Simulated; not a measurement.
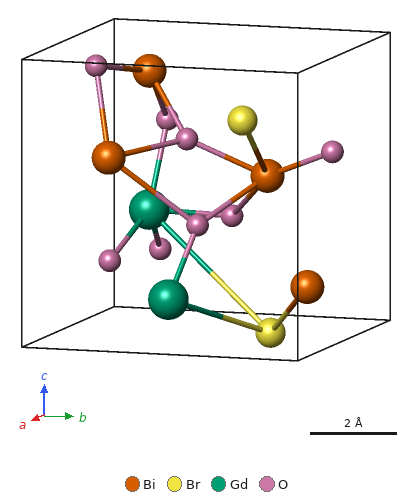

Starting frame of a dynamics run of an amorphous cell of composition GdBi2BrO4 (16 atoms in the cell). The picture is a ball-and-stick view of the simulation cell, seen slightly off an axis. Bonds to atoms that aren't drawn are left out.

Computed with an electronic-structure code, DFT PBE, scalar-relativistic, plane waves, PAW.

Input file:
```yaml
crystal:
  lattice:
    - [6.8035037956, 0.0, 0.0]
    - [0.0, 6.8035037956, 0.0]
    - [0.0, 0.0, 6.8035037956]
  atoms:
    - { symbol: Bi, position: [0.5191823618, 0.726875311, 0.558782342] }
    - { symbol: Bi, position: [0.8273688592, 0.9744610459, 0.2279236109] }
    - { symbol: Bi, position: [0.8908477012, 0.2755769664, 0.6528084097] }
    - { symbol: Bi, position: [0.4768995442, 0.2848020442, 0.8969722177] }
    - { symbol: Br, position: [0.9887789497, 0.7935082303, 0.820523406] }
    - { symbol: Br, position: [0.4734880472, 0.7226070201, 0.0069874635] }
    - { symbol: Gd, position: [0.3479106439, 0.2404024301, 0.3946829768], spin: 7.52 }
    - { symbol: Gd, position: [0.9388316199, 0.5081851732, 0.177673631], spin: 7.52 }
    - { symbol: O, position: [0.8016691063, 0.2002688409, 0.9563556792] }
    - { symbol: O, position: [0.2324226155, 0.5020446453, 0.3689416599] }
    - { symbol: O, position: [0.7714033872, 0.5576090292, 0.4154356818] }
    - { symbol: O, position: [0.2167487394, 0.2623619123, 0.6909054882] }
    - { symbol: O, position: [0.0772853965, 0.1897526712, 0.2172337423] }
    - { symbol: O, position: [0.6321045433, 0.1927146503, 0.2547306118] }
    - { symbol: O, position: [0.6084044017, 0.9921157921, 0.6672617019] }
    - { symbol: O, position: [0.606180404, 0.4637760274, 0.6866766111] }
basis:
  ecutwfc: 420
kpoints:
  mp_grid: { grid: [1, 1, 1] }
hamiltonian:
  xc: pbe
scf:
  occupations: { method: gaussian, width: 0.1 }
  lower_state_search: "off"
  convergence: { dr2_threshold: 1.0e-06 }
output:
  forces: true
  stress: true
  eigenvalues: true
  populations: true
magnetization:
  spin_polarized: true
md:
  timestep: 2.0
  n_steps: 240
  ensemble: nvt_langevin
  friction: 0.04
  temperature: 3300
  initial_velocities: maxwell_boltzmann
  seed: 438763
  temperature_schedule: [{ n_steps: 240, end_temperature: 300 }]
```

Run as
```bash
dft run input.yaml --threads 8 --pin off --max-ram 14336MiB --backend cpu --events-out ev --progress --plain --runs-dir out
```

Predict how the run goes.

Answer. Over the second half the temperature averages 1224 K (spread ±505 K). The temperature falls (2260 K in the second quarter, 866 K in the last), as the thermostat's set value was ramped down. The potential energy still changes at the end, so equilibrium isn't shown. The potential energy in the second half lies on average 167 meV per atom below the first frame. The mean pressure there is 6.6 GPa. In the second half of the run the atoms are, in the root-mean-square, this far from where they began (common drift taken out): Br 0.85 Å, O 0.74 Å, Bi 0.39 Å, Gd 0.36 Å. Against the typical shortest distance between atoms in the first frame, about 2.1 Å these are large excursions, but over 480 fs one can't yet tell strong vibration from the start of diffusion.

Along the run (each row but the first and the last is the mean over the interval that it begins):

```json
{"time (fs)": "0.0", "potential energy (meV/atom)": "0.0", "T (K)": "3094", "p (GPa)": "6.5"}
{"time (fs)": "60.0", "potential energy (meV/atom)": "91.7", "T (K)": "3117", "p (GPa)": "7.4"}
{"time (fs)": "120.0", "potential energy (meV/atom)": "52.4", "T (K)": "2447", "p (GPa)": "9.1"}
{"time (fs)": "180.0", "potential energy (meV/atom)": "-38.6", "T (K)": "2072", "p (GPa)": "5.2"}
{"time (fs)": "240.0", "potential energy (meV/atom)": "-95.8", "T (K)": "1896", "p (GPa)": "8.1"}
{"time (fs)": "300.0", "potential energy (meV/atom)": "-149.1", "T (K)": "1278", "p (GPa)": "8.1"}
{"time (fs)": "360.0", "potential energy (meV/atom)": "-174.1", "T (K)": "1021", "p (GPa)": "6.8"}
{"time (fs)": "420.0", "potential energy (meV/atom)": "-244.9", "T (K)": "728", "p (GPa)": "3.3"}
{"time (fs)": "480.0", "potential energy (meV/atom)": "-271.2", "T (K)": "412", "p (GPa)": "3.4"}
```

The paths of the atoms:

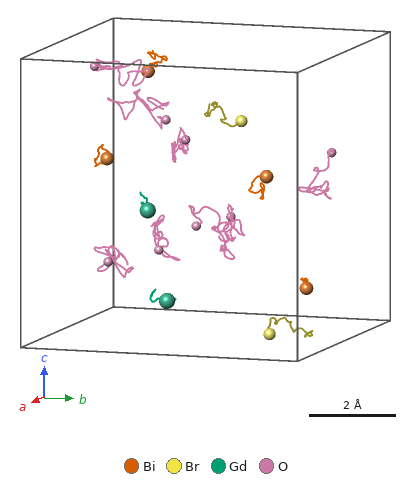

Limits of the set-up: the periodic images lie only 6.8 Å apart, so the values are limited by the cell's size.

Time and hardware: the PBE dynamics run behind this (16 atoms in its input) needed 4.3 min on 8 threads of Arm Neoverse V2, with a peak memory of 0.68 GiB. The host was shared, and the program was a development build.
